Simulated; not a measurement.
Structure data:

```
Cd Te
1.0
     6.37520   -0.00379   -0.05005
    -0.00379    6.32832    0.05347
    -0.05005    0.05347    6.46331
Cd Te
4 4
Direct
  0.99358 0.50149 0.49960
  0.51500 0.99746 0.50433
  0.50204 0.49577 0.99375
  0.98938 0.00529 0.00231
  0.76002 0.23521 0.24786
  0.25036 0.75129 0.25992
  0.25807 0.24343 0.73952
  0.75627 0.75904 0.73823
```

### Summarise the structure in words.

The compound is CdTe. Apart from translations it has no symmetry (space group P1). It is a distorted form of a face-centred cubic structure, space group F-43m (No. 216) within 0.25 Å: zinc blende (sphalerite type). The cell has 8 atoms, namely 4 Cd, 4 Te. About every Cd there are four Te in a distorted tetrahedral arrangement at 2.60 to 2.89 Å. About every Te there are four Cd in a distorted tetrahedral arrangement at 2.60 to 2.89 Å. The bonds build a three-dimensional framework.

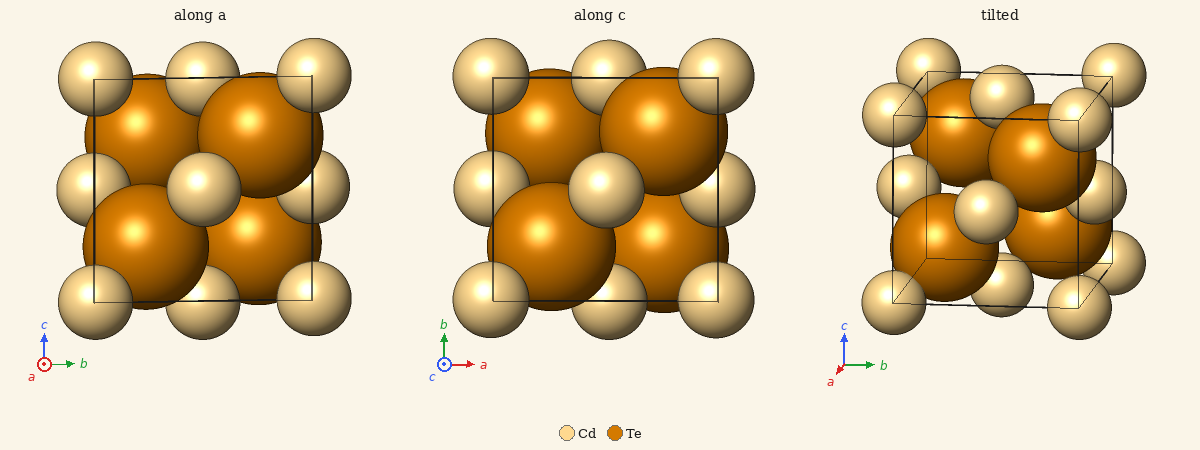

Figure: space-filling view along the a axis, along the c axis and slightly off an axis. One unit cell is outlined, and atoms on its boundary appear in each equivalent place.

The structure comes from a structure as deposited in the Crystallography Open Database. The cell was then strained or its atoms displaced on purpose. It was run through an electronic-structure code as a DFT input.

At this level of theory the cell isn't at rest (compressed, at 4 GPa and force components up to 1.0 eV/Å), so its distances can differ from those at equilibrium, the more so the softer the solid.

Run time: the r2SCAN single point behind this (8 atoms in its input) took 4.3 min on one thread of Intel Xeon at 2.5 GHz (Skylake/Cascade Lake), with a peak memory of 1.3 GiB. The command was `dft run input.yaml --threads 1 --pin off --max-ram 2560MiB --backend cpu --events-out ev --progress --plain --runs-dir out`. The host was shared, and the program was a development build.
